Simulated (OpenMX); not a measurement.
**Energy of FePt along an even scaling of the cell**

System: FePt (P4/mmm, 2 atoms in the cell).
Method: Kohn-Sham DFT of a periodic cell, LDA, OpenMX 2013 LDA set, spin-polarised (OpenMX 3.8.5).

The 7 runs differ only in the geometry, by an even scaling of the cell at fixed fractional positions. The structure derives from an entry of the Crystallography Open Database.

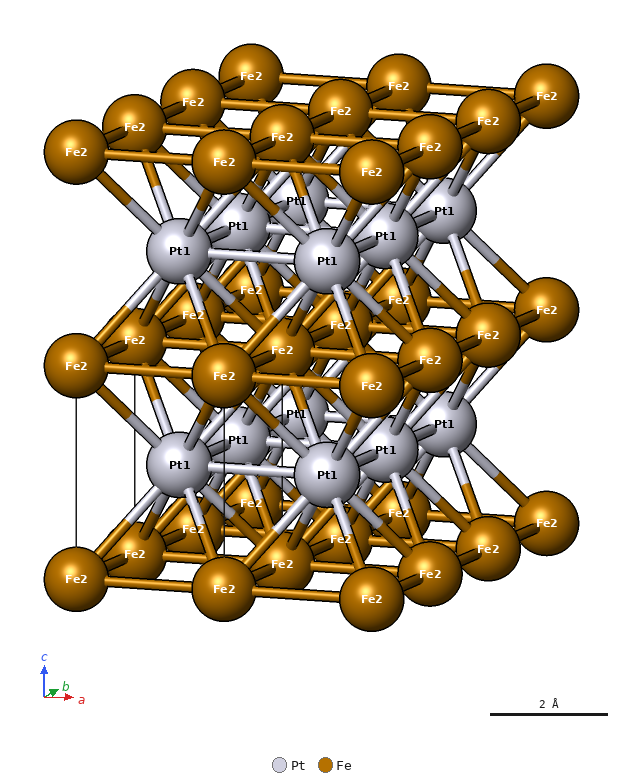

Figure 1. The structure of run 4 (ball-and-stick view of the cell of the calculation, repeated 2 × 3 × 2, seen slightly off an axis; atoms are numbered from 1 in the order of the input). An atom can appear more than once, as a periodic image.

**Input of run 4**
```
System.CurrrentDirectory             ./
System.Name                          FePt
DATA.PATH                            ./DFT_DATA13
level.of.stdout                      1
level.of.fileout                     0
Species.Number                       2
<Definition.of.Atomic.Species
  Pt  Pt7.0-s3p2d2f1         Pt_CA13
  Fe  Fe6.0H-s3p2d2          Fe_CA13H
Definition.of.Atomic.Species>

Atoms.Number                         2
Atoms.SpeciesAndCoordinates.Unit     FRAC
<Atoms.SpeciesAndCoordinates
    1  Pt    0.5000000000    0.5000000000    0.5000000000   8.000  8.000
    2  Fe    0.0000000000    0.0000000000    0.0000000000   9.500  6.500
Atoms.SpeciesAndCoordinates>

Atoms.UnitVectors.Unit               Ang
<Atoms.UnitVectors
     2.7235000000    0.0000000000    0.0000000000
     0.0000000000    2.7235000000    0.0000000000
     0.0000000000    0.0000000000    3.7200000000
Atoms.UnitVectors>

scf.XcType                           LSDA-CA
scf.SpinPolarization                 on
scf.ElectronicTemperature            580.226
scf.energycutoff                     500.0
scf.maxIter                          160
scf.EigenvalueSolver                 band
scf.Kgrid                            11 11 7
scf.Mixing.Type                      rmm-diisk
scf.Init.Mixing.Weight               0.01
scf.Min.Mixing.Weight                0.001
scf.Max.Mixing.Weight                0.2
scf.Mixing.History                   40
scf.Mixing.StartPulay                15
scf.criterion                        1.0e-8
scf.stress.tensor                    on
MD.Type                              nomd
Band.dispersion                      on
Band.Nkpath                          9
<Band.kpath
    9   0.000000  0.000000  0.000000    0.000000  0.500000  0.000000  G X
    9   0.000000  0.500000  0.000000    0.500000  0.500000  0.000000  X M
   13   0.500000  0.500000  0.000000    0.000000  0.000000  0.000000  M G
    6   0.000000  0.000000  0.000000    0.000000  0.000000  0.500000  G Z
    9   0.000000  0.000000  0.500000    0.000000  0.500000  0.500000  Z R
    9   0.000000  0.500000  0.500000    0.500000  0.500000  0.500000  R A
   13   0.500000  0.500000  0.500000    0.000000  0.000000  0.500000  A Z
    6   0.000000  0.500000  0.000000    0.000000  0.500000  0.500000  X R
    6   0.500000  0.500000  0.000000    0.500000  0.500000  0.500000  M A
Band.kpath>
```

Command:
```bash
openmx FePt.dat -nt 1 > FePt.std
```

Run 3 has the same physical settings and fractional positions; its lattice vectors (Å) are:
```
   2.705221    0.000000    0.000000
   0.000000    2.705221    0.000000
   0.000000    0.000000    3.695033
```

**Results, with one run withheld**

| run | volume per atom (Å³) | free energy per atom, from the lowest run given (meV) |
| --- | --- | --- |
| 1 | 12.969 | 0.69 |
| 2 | 13.245 | 0.00 |
| 3 | 13.521 | ? |
| 4 | 13.796 | 24.88 |
| 5 | 14.072 | 48.33 |
| 6 | 14.348 | 77.71 |
| 7 | 14.624 | 112.40 |

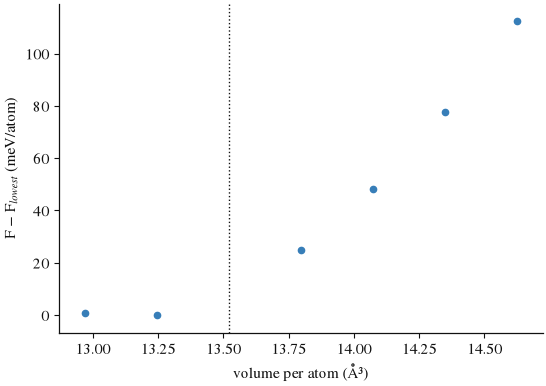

Figure 2. Free energy per atom of the runs given; the dotted line marks run 3.

Fit the runs given and predict run 3.

A cubic polynomial in V^(−2/3) (the Birch–Murnaghan form), fitted to the 6 runs given, misses them by at most 0.03 meV per atom. With x = V^(−2/3) − 0.17363 Å⁻², it reads F = 26.8 − 8970.4 x + 7.0547e+05 x² + 3.3643e+06 x³ (meV per atom). At run 3 it gives 8.49 meV per atom, and the run itself gives 8.42. The fit has its minimum at 13.125 Å³ per atom, where V d²F/dV² gives 269 GPa. Cell shape and fractional positions are held, so this is the stiffness under even scaling; the relaxed bulk modulus wasn't computed.

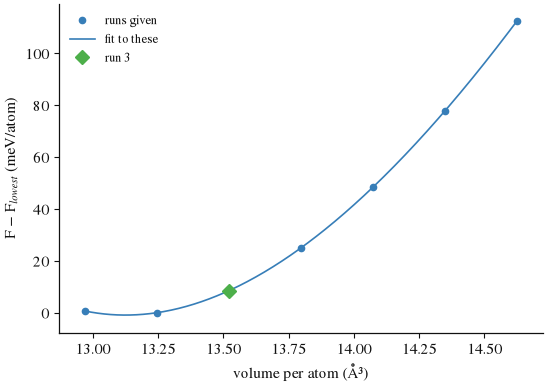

Figure 3. The fit and the withheld run.

**Some lines of the output (run 3)**
```
[...]
  Cell_Volume =    182.482105035384 (Bohr^3)
        Total energy (Hartree) at MD = 1
   kloop=0
   kloop=1
   kloop=423
```

Notes: Spin–orbit coupling is left out, which matters for Pt. With a small basis of atomic orbitals these values can differ much from converged plane-wave results.

Wall time of the runs with 2 atoms in the input: LDA single point (6 runs), 10 to 11 min each; LDA band structure, 11 min. They ran on one thread of Arm Neoverse N1. Each time covers all that its run computed. The hosts were shared with other jobs.
